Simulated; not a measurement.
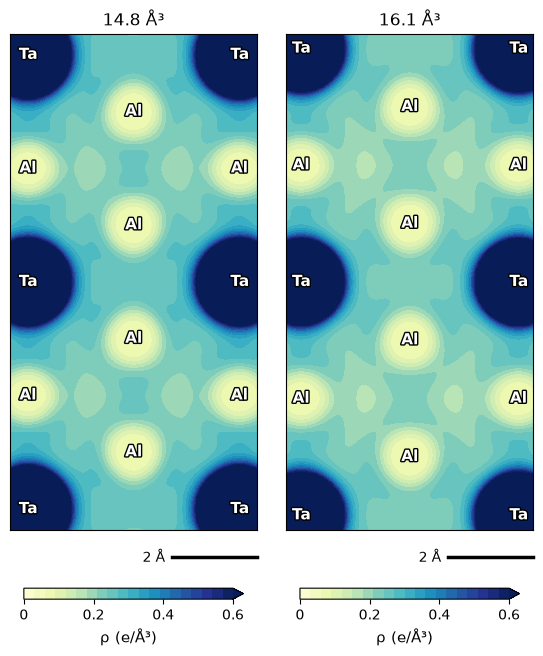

TaAl₃. The valence electron density of cells scaled evenly to different volumes (given per atom above each panel), on the (110) plane of each (indices in the axes of the cell below), at one length scale and on one colour scale.

Level of theory: Kohn-Sham DFT of a periodic cell, LDA, built-in PAW.

The largest cell:

```yaml
crystal:
  lattice:
    - [-1.93332, 1.93332, 4.29838]
    - [1.93332, -1.93332, 4.29838]
    - [1.93332, 1.93332, -4.29838]
  atoms:
    - { symbol: Ta, position: [0.50000, 0.50000, 0.00000] }
    - { symbol: Al, position: [0.25000, 0.75000, 0.50000] }
    - { symbol: Al, position: [0.75000, 0.25000, 0.50000] }
    - { symbol: Al, position: [0.00000, 0.00000, 0.00000] }
```

| volume (Å³/atom) | Al–Al contact in the plane (Å) | ρ at its midpoint (e/Å³) | pressure (GPa) | 
| --- | --- | --- | --- |
| 14.81 | 2.661 | 0.248 | 4.0 | 
| 15.75 | 2.716 | ? | ? | 
| 16.07 | 2.734 | 0.227 | −7.1 | 

> Estimate the missing row, and compare with the calculation.

Over the known rows ln ρ falls by 1.21 per Å of Al–Al distance (the line through the two), which gives 0.232 e/Å³ at 2.716 Å; the calculation gives 0.232 e/Å³. For the pressure, a straight line in volume between the neighbouring rows gives −4.3 GPa; the calculation gives −4.8, lower because pressure rises ever faster on compression.

Run times: 3 timed runs behind this (LDA single point; inputs of 4 atoms) needed 4.3 to 4.4 s of wall time each, on 2 threads of Arm Neoverse V1. Launch command: `dft run input.yaml --threads 2 --pin off --max-ram 5632MiB --backend cpu --events-out ev --progress --plain --runs-dir out`. The hosts were shared with other jobs. The program was a development build.
